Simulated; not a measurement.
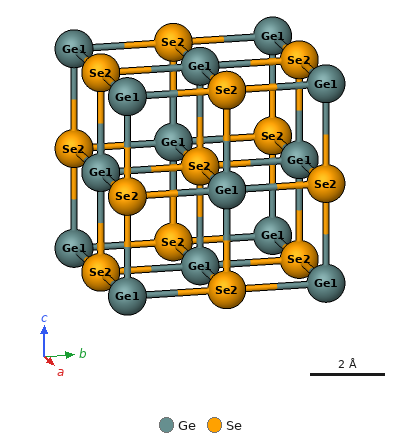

Figure 1. The input geometry (ball-and-stick view of the cell 4 times as large as that of the calculation, set on its symmetry axes, seen slightly off an axis; atoms are numbered from 1 in the order of the input). Near neighbours in the crystal (not all of them lie inside the picture): Ge has 6 Se at 2.81 Å; Se has 6 Ge at 2.81 Å.

**GeSe: geometry relaxation**

The run: geometry relaxation of GeSe (2 atoms in the cell). Method and program: DFT PBE, scalar-relativistic, plane waves, PAW, no spin polarisation.

The structure derives from a Materials Project entry. It belongs to a series of runs on one base structure; here: structure listed in a database for this formula (Fm-3m, No. 225). Figures and captions count atoms from 1; the log counts them from 0 in places.

## What the program printed
```
Engine: dft, x86_64-unknown-linux-gnu
Pseudopotentials: kind: paw
Pseudopotential: Ge, paw, valence charge 14, recommended cutoff 420 eV (normal), Ge.paw
Pseudopotential: Se, paw, valence charge 16, recommended cutoff 420 eV (normal), Se.paw
Functional definition: PBE
  parameter kappa = 0.804
  parameter beta = 0.06672455060314922
  exchange = pbe_x(kappa = kappa, mu = beta*pi^2/3)
  correlation = pbe_c(beta = beta)
Crystal: 2 atoms, lattice volume = 44.303 Å³
Basis set: ecut = 420 eV, 893 PW (Γ), exchange–correlation on 54×54×54 points (8 copies of the dense FFT grid, shifted against one another)
Bands: 19, of which v1, the nominal top of the filled ones, is band 15 counted from 1 (14 counted from 0)
Symmetry: 48 space group operations
Space group: Fm-3m (ITA 225), of the structure as read, at distance tolerance 3.5e-5 Å
k-points: 72 of 1728
Non-local potential: Ge, projectors of the file, l = 0: 2, l = 1: 2, l = 2: 3, l = 3: 1
Non-local potential: Se, projectors of the file, l = 0: 2, l = 1: 2, l = 2: 3, l = 3: 1
PAW form: soft (Blöchl's): semilocal exchange-correlation on the pseudo side does not see the compensation charge
PAW one-centre angular grid: Ge, 590 points (default); XC on 64 Gauss nodes
PAW one-centre angular grid: Se, 590 points (default); XC on 64 Gauss nodes
Initial density: superposition of atomic densities (neutral atoms: chi_scale 0, normalization atom), corrected by the library's trained network
Initial wavefunctions: pseudopotential atomic-orbital guess
Functional: x = pbe(κ = 0.804, μ = 0.2195149727645171), c = pbe(β = 0.06672455060314922)
SCF iter   1: F=—  HF=-9764.486319 eV  |F-HF|=—  |Δ(HF+E_count)|=         —  Δρ=1.88e-3  dr2=2.40e-3  ethr=1.77e-3  ⟨swp⟩=6.1  Hψ=6080  notcnv=0
preconditioner: auto → none  [insulator: Δε(μ)=0.129 eV  Ē_g=10.137 eV  σ=0.010 eV  W_gap=1.00  n_scr=14 (ndim 8)  ℏωp=17.6 eV  f_vac=0.007  D(μ)=0.00/eV (n_scr^D=0)  ε∞_Penn≈4.0]
SCF iter   2: F=—  HF=-9764.485838 eV  |F-HF|=—  |Δ(HF+E_count)|=   4.81e-4  Δρ=9.18e-4  dr2=4.85e-4  ethr=8.01e-6  ⟨swp⟩=2.2  Hψ=3013  notcnv=0
SCF iter   3: F=—  HF=-9764.485799 eV  |F-HF|=—  |Δ(HF+E_count)|=   3.92e-5  Δρ=3.29e-4  dr2=5.28e-5  ethr=1.62e-6  ⟨swp⟩=2.0  Hψ=2376  notcnv=0
SCF iter   4: F=—  HF=-9764.485784 eV  |F-HF|=—  |Δ(HF+E_count)|=   1.51e-5  Δρ=9.00e-5  dr2=3.42e-6  ethr=1.76e-7  ⟨swp⟩=2.0  Hψ=2090  notcnv=0
iter 5 did not close the SCF: its close was put off for the readings that it lacked (scf_convergence_deferred on its scf_iter line)
SCF iter   5: F=-9764.485783 eV  HF=-9764.485783 eV  |F-HF|=1.27e-7  |Δ(HF+E_count)|=   4.79e-7  Δρ=2.10e-5  dr2=8.73e-8  ethr=1.14e-8  ⟨swp⟩=2.0  Hψ=2448  notcnv=0
SCF iter   6: F=-9764.485783 eV  HF=-9764.485783 eV  |F-HF|=2.14e-8  |Δ(HF+E_count)|=   1.58e-7  Δρ=6.19e-6  dr2=8.44e-9  ethr=2.91e-10  ⟨swp⟩=2.1  Hψ=4828  notcnv=0
SCF 1 converged in 6 iterations: F = -9764.485783 eV  dr2 = 8.44e-9
  greatest PAW one-centre occupation: 1.000 electrons in one spin orbital (limit 2), on the Se atom at site 1 (counted from 0), in its partial waves of l = 2
relax step   1: F+E_penalty+E_count = -9764.48578321 eV  Δ(F+E_penalty+E_count) = +0.000e0 eV  max|allowed force component| = 9.892e-31 eV/Å  Δτ_max = 0.0000 Å  P = +1.478 GPa  Ω = 44.303 Å³  (6 SCF iters, dr2 threshold 1.00e-7 eV, accepted)
Crystal: 2 atoms, lattice volume = 46.026 Å³
Initial density: handed on by an earlier stage of this run
Initial wavefunctions: those handed on with the density
iter 1 solved again at ethr=1.20e-5 eV; its pass at ethr=3.10e-3 eV (dr2=3.61e-3 eV) is discarded
SCF iter   1: F=—  HF=-9764.489969 eV  |F-HF|=—  |Δ(HF+E_count)|=         —  Δρ=1.92e-3  dr2=3.57e-3  ethr=1.20e-5  ⟨swp⟩=1.6  Hψ=7885  notcnv=0
preconditioner: auto → Kerker (q_TF=auto, 2.540 Å⁻¹)  [metal: Δε(μ)=0.002 eV  Ē_g=9.931 eV  σ=0.010 eV  W_gap=0.10  n_scr=14 (ndim 8)  ℏωp=17.3 eV  f_vac=0.019  D(μ)=0.52/eV (n_scr^D=0)]
SCF iter   2: F=—  HF=-9764.489267 eV  |F-HF|=—  |Δ(HF+E_count)|=   7.02e-4  Δρ=1.03e-3  dr2=1.06e-3  ethr=1.19e-5  ⟨swp⟩=2.0  Hψ=1665  notcnv=0
SCF iter   3: F=—  HF=-9764.489003 eV  |F-HF|=—  |Δ(HF+E_count)|=   2.64e-4  Δρ=3.97e-4  dr2=1.11e-4  ethr=3.53e-6  ⟨swp⟩=2.8  Hψ=2688  notcnv=0
SCF iter   4: F=—  HF=-9764.488974 eV  |F-HF|=—  |Δ(HF+E_count)|=   2.95e-5  Δρ=2.04e-4  dr2=2.89e-5  ethr=3.71e-7  ⟨swp⟩=2.0  Hψ=2691  notcnv=0
SCF iter   5: F=—  HF=-9764.488979 eV  |F-HF|=—  |Δ(HF+E_count)|=   5.45e-6  Δρ=5.61e-5  dr2=1.98e-6  ethr=9.62e-8  ⟨swp⟩=2.2  Hψ=1797  notcnv=0
SCF iter   6: F=—  HF=-9764.488981 eV  |F-HF|=—  |Δ(HF+E_count)|=   1.97e-6  Δρ=2.44e-5  dr2=1.68e-7  ethr=6.67e-10  ⟨swp⟩=3.1  Hψ=6098  notcnv=0
SCF iter   7: F=-9764.488981 eV  HF=-9764.488981 eV  |F-HF|=4.20e-8  |Δ(HF+E_count)|=   3.18e-7  Δρ=7.40e-6  dr2=2.45e-8  ethr=5.59e-10  ⟨swp⟩=5.0  Hψ=5837  notcnv=0
SCF 2 converged in 7 iterations: F = -9764.488981 eV  dr2 = 2.45e-8
relax step   2: F+E_penalty+E_count = -9764.48898082 eV  Δ(F+E_penalty+E_count) = -3.198e-3 eV  max|allowed force component| = 3.090e-30 eV/Å  Δτ_max = 0.0000 Å  P = -0.769 GPa  Ω = 46.026 Å³  energy of the carried Pulay correction = -1.748e-4 eV  (7 SCF iters, dr2 threshold 2.00e-7 eV, accepted)
Crystal: 2 atoms, lattice volume = 45.421 Å³
iter 1 solved again at ethr=1.55e-6 eV; its pass at ethr=3.10e-3 eV (dr2=4.66e-4 eV) is discarded
SCF iter   1: F=—  HF=-9764.490701 eV  |F-HF|=—  |Δ(HF+E_count)|=         —  Δρ=6.55e-4  dr2=4.09e-4  ethr=1.55e-6  ⟨swp⟩=2.0  Hψ=7508  notcnv=0
preconditioner: auto → none  [insulator: Δε(μ)=0.057 eV  Ē_g=9.984 eV  σ=0.010 eV  W_gap=1.00  n_scr=14 (ndim 8)  ℏωp=17.4 eV  f_vac=0.009  D(μ)=0.00/eV (n_scr^D=0)  ε∞_Penn≈4.0]
SCF iter   2: F=—  HF=-9764.490606 eV  |F-HF|=—  |Δ(HF+E_count)|=   9.54e-5  Δρ=3.15e-4  dr2=9.20e-5  ethr=1.36e-6  ⟨swp⟩=2.0  Hψ=1584  notcnv=0
SCF iter   3: F=—  HF=-9764.490589 eV  |F-HF|=—  |Δ(HF+E_count)|=   1.72e-5  Δρ=6.19e-5  dr2=1.27e-6  ethr=3.07e-7  ⟨swp⟩=2.0  Hψ=1654  notcnv=0
iter 4 did not close the SCF: its close was put off for the readings that it lacked (scf_convergence_deferred on its scf_iter line)
SCF iter   4: F=-9764.490588 eV  HF=-9764.490588 eV  |F-HF|=1.55e-7  |Δ(HF+E_count)|=   9.16e-7  Δρ=2.02e-5  dr2=7.51e-8  ethr=4.23e-9  ⟨swp⟩=2.0  Hψ=2085  notcnv=0
iter 5 did not close the SCF: its close was put off for the readings that it lacked (scf_convergence_deferred on its scf_iter line)
SCF iter   5: F=-9764.490588 eV  HF=-9764.490588 eV  |F-HF|=4.61e-9  |Δ(HF+E_count)|=   1.72e-7  Δρ=2.54e-6  dr2=4.38e-9  ethr=2.50e-10  ⟨swp⟩=2.0  Hψ=2089  notcnv=0
SCF iter   6: F=-9764.490588 eV  HF=-9764.490588 eV  |F-HF|=7.09e-11  |Δ(HF+E_count)|=  8.60e-10  Δρ=3.21e-7  dr2=2.85e-11  ethr=1.46e-11  ⟨swp⟩=1.1  Hψ=4105  notcnv=0
SCF 3 converged in 6 iterations: F = -9764.490588 eV  dr2 = 2.85e-11
relax step   3: F+E_penalty+E_count = -9764.49058816 eV  Δ(F+E_penalty+E_count) = -1.607e-3 eV  max|allowed force component| = 6.718e-31 eV/Å  Δτ_max = 0.0000 Å  P = -0.036 GPa  Ω = 45.421 Å³  energy of the carried Pulay correction = -1.142e-4 eV  (6 SCF iters, dr2 threshold 2.00e-7 eV, accepted)
Initial wavefunctions: pseudopotential atomic-orbital guess (no wavefunctions were taken with the density)
iter 1 solved again at ethr=9.17e-8 eV; its pass at ethr=3.10e-3 eV (dr2=2.75e-5 eV) is discarded
SCF iter   1: F=—  HF=-9764.482934 eV  |F-HF|=—  |Δ(HF+E_count)|=         —  Δρ=1.02e-3  dr2=1.35e-5  ethr=9.17e-8  ⟨swp⟩=2.9  Hψ=9750  notcnv=0
preconditioner: auto → none  [insulator: Δε(μ)=0.051 eV  Ē_g=9.991 eV  σ=0.010 eV  W_gap=1.00  n_scr=14 (ndim 8)  ℏωp=17.4 eV  f_vac=0.011  D(μ)=0.00/eV (n_scr^D=0)  ε∞_Penn≈4.0]
SCF iter   2: F=—  HF=-9764.488798 eV  |F-HF|=—  |Δ(HF+E_count)|=   5.86e-3  Δρ=5.12e-4  dr2=4.02e-6  ethr=4.52e-8  ⟨swp⟩=2.0  Hψ=2009  notcnv=0
SCF iter   3: F=—  HF=-9764.490329 eV  |F-HF|=—  |Δ(HF+E_count)|=   1.53e-3  Δρ=2.31e-4  dr2=8.14e-7  ethr=1.34e-8  ⟨swp⟩=2.0  Hψ=1970  notcnv=0
SCF iter   4: F=—  HF=-9764.490681 eV  |F-HF|=—  |Δ(HF+E_count)|=   3.53e-4  Δρ=4.00e-5  dr2=7.57e-8  ethr=2.71e-9  ⟨swp⟩=3.0  Hψ=2460  notcnv=0
SCF iter   5: F=—  HF=-9764.490691 eV  |F-HF|=—  |Δ(HF+E_count)|=   1.02e-5  Δρ=3.49e-6  dr2=2.13e-9  ethr=2.52e-10  ⟨swp⟩=2.0  Hψ=2088  notcnv=0
SCF iter   6: F=—  HF=-9764.490691 eV  |F-HF|=—  |Δ(HF+E_count)|=   3.13e-8  Δρ=9.05e-7  dr2=2.68e-10  ethr=7.10e-12  ⟨swp⟩=2.0  Hψ=2100  notcnv=0
SCF iter   7: F=-9764.490691 eV  HF=-9764.490691 eV  |F-HF|=3.27e-11  |Δ(HF+E_count)|=   1.16e-9  Δρ=1.63e-7  dr2=1.46e-11  ethr=1.00e-12  ⟨swp⟩=3.9  Hψ=5880  notcnv=0
SCF 4 converged in 7 iterations: F = -9764.490691 eV  dr2 = 1.46e-11
relax step   4: F+E_penalty+E_count = -9764.49069150 eV  Δ(F+E_penalty+E_count) = -1.033e-4 eV  max|allowed force component| = 4.355e-31 eV/Å  Δτ_max = 0.0000 Å  P = -0.037 GPa  Ω = 45.421 Å³  stress off target by 3.68e-2 GPa  SCF on the basis re-selected at this cell (its energy is not comparable with the rows above)  (7 SCF iters)
```

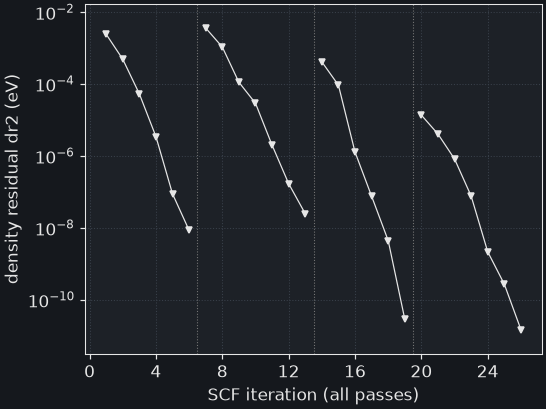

Figure 2. Convergence of the self-consistent field: density residual dr2 against the SCF iteration. The dotted lines part the SCF passes of the relaxation: geometry steps, rejected trials and re-solves on a re-selected basis. The passes take 6, 7, 6 and 7 iterations.

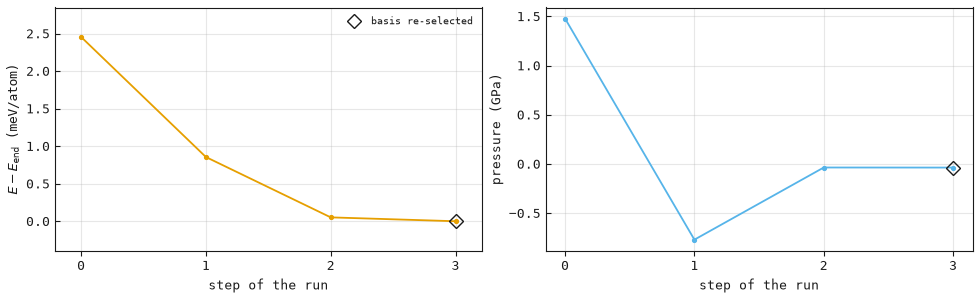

Figure 3. Progress of the relaxation, step by step (the first geometry is step 0 here and step 1 in the log).

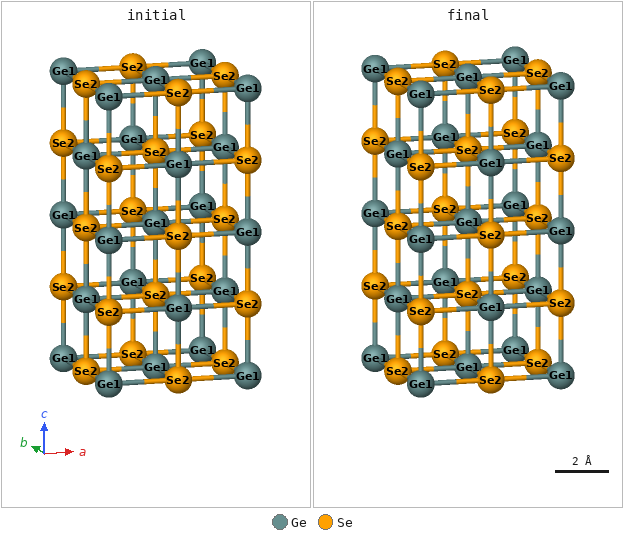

Figure 4. Before (left) and after (right) the relaxation, at one scale (ball-and-stick view of the cell 4 times as large as that of the calculation, set on its symmetry axes, repeated 1 × 1 × 2, seen slightly off an axis). No atom moves by more than 0.005 Å relative to the cell. The volume changes by +2.5 %, with a = b = c 5.617 → 5.664 Å (+0.8 %). Among the contacts that change: Ge1–Se2 2.808 → 2.832 Å. The space group stays Fm-3m (No. 225). The energy falls by 2.4 meV per atom in 2 geometry steps. All forces vanish by symmetry, so only the cell relaxes. Pressure: 1.48 GPa at the start and −0.04 GPa at the end. A last SCF at the same geometry on a re-selected plane-wave basis shifts the energy by −0.1 meV per atom. (Atoms are counted from 1 in the order of the input.)

```
basis re-selected at this cell: Δ(F+E_penalty+E_count) = -1.033e-4 eV, ΔP = -0.001 GPa vs the last step (what re-selecting the basis moved, of the pressure what is left beyond the Pulay correction that the steps carried, after the strain that the cell walked since its last selection, with what the two solves' SCF thresholds leave and, on support functions, any second-order correction that the steps lacked; it is no measure of the basis error at this ecutwfc). This SCF's stress stands 3.68e-2 GPa from its target on what of the cell is left free (relax.cell.stress_tol is 5.00e-2 GPa) and its largest allowed force component is 4.36e-31 eV/Å (relax.f_tol is 1.00e-2 eV/Å): within both
SCF converged after 7 iterations
Free energy (F): -9764.490691 eV
Harris-Foulkes:  -9764.490691 eV  (|F-HF|=3.27e-11)
Internal energy: -9764.490691 eV  (E = F + TS)
E sigma→0 (E₀):  -9764.490691 eV
Entropy (-TS):   -0.000000 eV (-0.000 meV/atom)
Fermi energy:    9.370209 eV
--- Per-component energies (eV) ---
  E_band       = -513.845904
  E_kinetic    = 226.801086
  E_local      = -4585.511764  (includes V_loc(G=0)·N_el)
  E_nonlocal   = -182.293362
  E_hartree    = 2136.217623
  E_xc         = -179.315229
  E_vxc        = -161.920916  (∫ρ·V_xc dr)
  E_paw        = -3925.388759  (= ΣΔE_a)
  E_vpaw       = -83.356079  (= ΣTr[D̂ρ^β])
  E_aug_tail   = -0.000262  (compensation charges beyond the density's cutoff)
  E_ewald      = -3255.000023
  E_smearing   = -0.000000  (= −TS)
  E_closure    = -0.000000  (closes the sum)
  Σ components = -9764.490691   (vs F -9764.490691, Δ=0.00e0)
--- Forces (eV/Å), atoms counted from 1 ---
  atom   1  Ge    -0.00000000    -0.00000000    -0.00000000
  atom   2  Se     0.00000000     0.00000000    -0.00000000
  max |Σ_I F_I| component: 4.44e-31 eV/Å
--- Stress (GPa, compression-positive) ---
       -0.036781      -0.000000      -0.000000
       -0.000000      -0.036781      -0.000000
       -0.000000      -0.000000      -0.036781
  P = ⅓ Tr σ = -0.0368 GPa (-0.368 kbar)
--- Band table (eV; the first three rows and the last of 72) ---
  k-point 0: bands = ["-38.6933", "-38.6933", "-38.6919", "-38.6919", "-38.6919", "-15.8512", "-15.8512", "-15.8498", "-15.8498", "-15.8498", "-5.4146", "3.7073", "7.0515", "7.0515", "7.0515", "13.3033", "13.3033", "13.3033", "15.3457"]
  k-point 1: bands = ["-38.6933", "-38.6933", "-38.6918", "-38.6918", "-38.6918", "-15.8513", "-15.8513", "-15.8498", "-15.8496", "-15.8496", "-5.3481", "3.3782", "7.0557", "7.0557", "7.2705", "12.9192", "12.9192", "12.9345", "15.3307"]
  k-point 2: bands = ["-38.6933", "-38.6933", "-38.6918", "-38.6918", "-38.6918", "-15.8518", "-15.8518", "-15.8496", "-15.8489", "-15.8489", "-5.1542", "2.6100", "7.0736", "7.0736", "7.7224", "12.1231", "12.1231", "12.1487", "15.4279"]
  k-point 71: bands = ["-38.6934", "-38.6932", "-38.6917", "-38.6917", "-38.6915", "-15.8574", "-15.8509", "-15.8479", "-15.8479", "-15.8436", "-3.6185", "1.0273", "3.9738", "3.9738", "8.3664", "10.4151", "14.7592", "14.7592", "16.4724"]
--- Relaxed structure (3 steps of the walk, 3 accepted, 1 SCFs on fresh bases) ---
  F+E_penalty+E_count = -9764.49069150 eV   max|allowed force component| = 4.355e-31 eV/Å   (the final SCF, on the basis selected at the relaxed cell)
  cell:  # Å, volume = 45.4210 Å³
    - [-3.1881891655243157e-34, 2.831883795440011, 2.831883795440011]
    - [2.831883795440011, -5.141531305701504e-35, 2.831883795440011]
    - [2.831883795440011, 2.831883795440011, -4.20471620945488e-34]
  atoms:
    - { symbol: Ge, position: [-6.071848358388212e-36, 1.0357858964307257e-35, 1.8929880176146973e-35] }
    - { symbol: Se, position: [0.5, 0.5, 0.5] }
```

## Trajectory as extended XYZ (Å, eV, eV/Å), 4 frames, from step=1 to step=4
```
2
Lattice="0.0000 2.8085 2.8085 2.8085 0.0000 2.8085 2.8085 2.8085 0.0000" Properties=species:S:1:pos:R:3:forces:R:3 step=1 energy=-9764.48578 pressure_GPa=1.48
Ge    0.0000    0.0000    0.0000    0.0000   0.0000   0.0000
Se    2.8085    2.8085    2.8085    0.0000   0.0000   0.0000
2
Lattice="0.0000 2.8444 2.8444 2.8444 0.0000 2.8444 2.8444 2.8444 0.0000" Properties=species:S:1:pos:R:3:forces:R:3 step=2 energy=-9764.48898 pressure_GPa=-0.77
Ge    0.0000    0.0000    0.0000    0.0000   0.0000   0.0000
Se    2.8444    2.8444    2.8444    0.0000   0.0000   0.0000
2
Lattice="0.0000 2.8319 2.8319 2.8319 0.0000 2.8319 2.8319 2.8319 0.0000" Properties=species:S:1:pos:R:3:forces:R:3 step=3 energy=-9764.49059 pressure_GPa=-0.04
Ge    0.0000    0.0000    0.0000    0.0000   0.0000   0.0000
Se    2.8319    2.8319    2.8319    0.0000   0.0000   0.0000
2
Lattice="0.0000 2.8319 2.8319 2.8319 0.0000 2.8319 2.8319 2.8319 0.0000" Properties=species:S:1:pos:R:3:forces:R:3 step=4 energy=-9764.49069 pressure_GPa=-0.04
Ge    0.0000    0.0000    0.0000    0.0000   0.0000   0.0000
Se    2.8319    2.8319    2.8319    0.0000   0.0000   0.0000
```

This output came from the following input.

## Input
```yaml
crystal:
  lattice:
    - [0.0, 2.8084536552, 2.8084536552]
    - [2.8084536552, 0.0, 2.8084536552]
    - [2.8084536552, 2.8084536552, 0.0]
  atoms:
    - { symbol: Ge, position: [0.0, 0.0, 0.0] }
    - { symbol: Se, position: [0.5, 0.5, 0.5] }
basis:
  ecutwfc: 420
kpoints:
  mp_grid: { grid: [12, 12, 12] }
hamiltonian:
  xc: pbe
scf:
  occupations: { method: gaussian, width: 0.01 }
output:
  forces: true
  stress: true
  eigenvalues: true
relax:
  adjacent_minimum: "off"
  f_tol: 0.01
  max_steps: 80
  cell: { stress_tol: 0.05 }
```

Run as:
```bash
dft run input.yaml --threads 1 --pin off --max-ram 2560MiB --backend cpu --events-out ev --progress --plain --runs-dir out
```

## Summary

| quantity | value |
| --- | --- |
| outcome | converged |
| space group (tolerance 0.01 Å) | Fm-3m (225) |
| electrons treated | 30 |
| free energy | −9764.4907 eV |
| Fermi energy | 9.370 eV |
| gap on the k-point mesh | 0.05 eV |
| pressure | −0.04 GPa |
| final volume | 45.42 Å³ |
| largest force (length of the vector) at the end | under 0.001 eV/Å |
| final cell | a = 4.005 Å, b = 4.005 Å, c = 4.005 Å, α = 60.00°, β = 60.00°, γ = 60.00° |
| hardware | 1 thread of Intel Xeon (Sapphire Rapids), 176 GiB of memory available, shared host |
| wall time | 14 s |
| peak memory | 0.42 GiB |
